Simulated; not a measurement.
System: InGaAs2 (slab).

The calculation's input:

```
crystal:
  lattice:
    - [4.2090815489, 0.0, 0.0]
    - [0.0, 4.2090815489, 0.0]
    - [0.0, 0.0, 25.6151703343]
  atoms:
    - { symbol: Ga, position: [0.5, 0.5, 0.2927952421] }
    - { symbol: As, position: [0.0, 0.5, 0.3468378881] }
    - { symbol: In, position: [0.0, 0.0, 0.4099082825] }
    - { symbol: As, position: [0.5, 0.0, 0.472978677] }
    - { symbol: Ga, position: [0.5, 0.5, 0.527021323] }
    - { symbol: As, position: [0.0, 0.5, 0.5810639689] }
    - { symbol: In, position: [0.0, 0.0, 0.6441343634] }
    - { symbol: As, position: [0.5, 0.0, 0.7072047579] }
basis:
  ecutwfc: 420
kpoints:
  mp_grid: { grid: [8, 8, 1] }
hamiltonian:
  xc: lda
scf:
  occupations: { method: gaussian, width: 0.1 }
output:
  forces: true
  stress: true
  eigenvalues: true
  write_density: true
  write_potential: true
  elf: true
  volumetric_format: npy
efield:
  axis: 3
  dipole_correction: true
  ramp_width: 0.04
```

Run with:

```sh
dft run input.yaml --threads 1 --pin off --max-ram 2560MiB --backend cpu --events-out ev --progress --plain --runs-dir out
```

Not relaxed (largest force component 0.4 eV/Å).

Method: DFT LDA, scalar-relativistic, plane waves, PAW.

> What can the converged valence pseudo-density and electron localisation function tell about the bonding?

In–As (2.65 Å): the density is about 0.39 e/Å³ at the midpoint; the ELF peaks at about 0.75 between the atoms.

> Does the calculation give a band gap?

It has no gap at the Fermi level in this calculation.

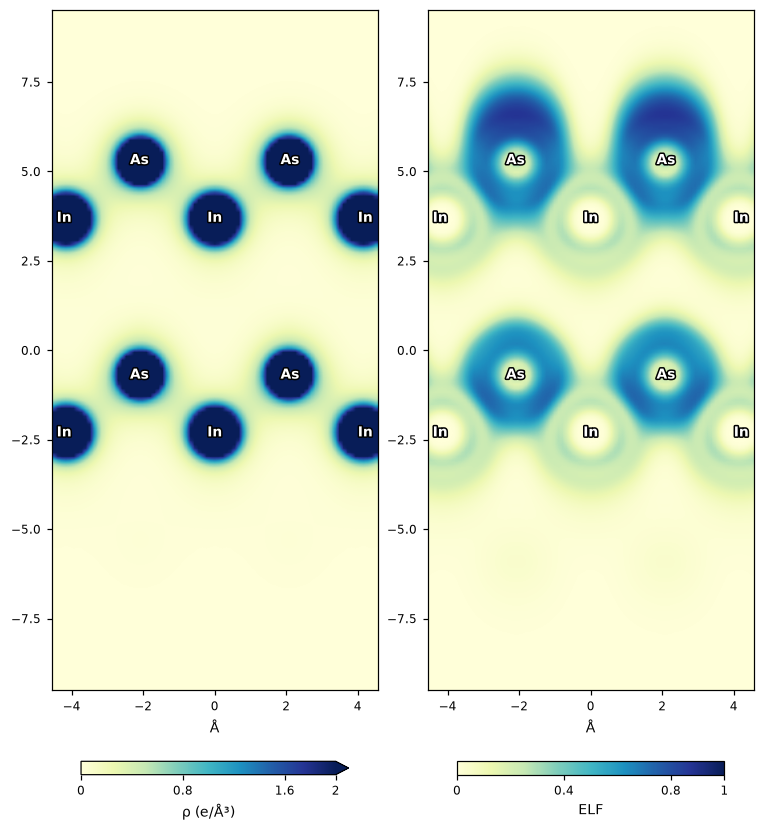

Computed valence pseudo-density and electron localisation function on the (010) plane of the calculation cell, a cut from vacuum to vacuum, in this order. 

The density is the valence pseudo-density of a PAW calculation; it isn't the true density close to the nuclei.

Time and hardware: the LDA single point behind this (8 atoms in its input) needed 65 s (wall time) on one thread of Intel Xeon 6975P-C (Granite Rapids), with a peak memory of 0.93 GiB. The host was shared with other jobs. The program was a development build.
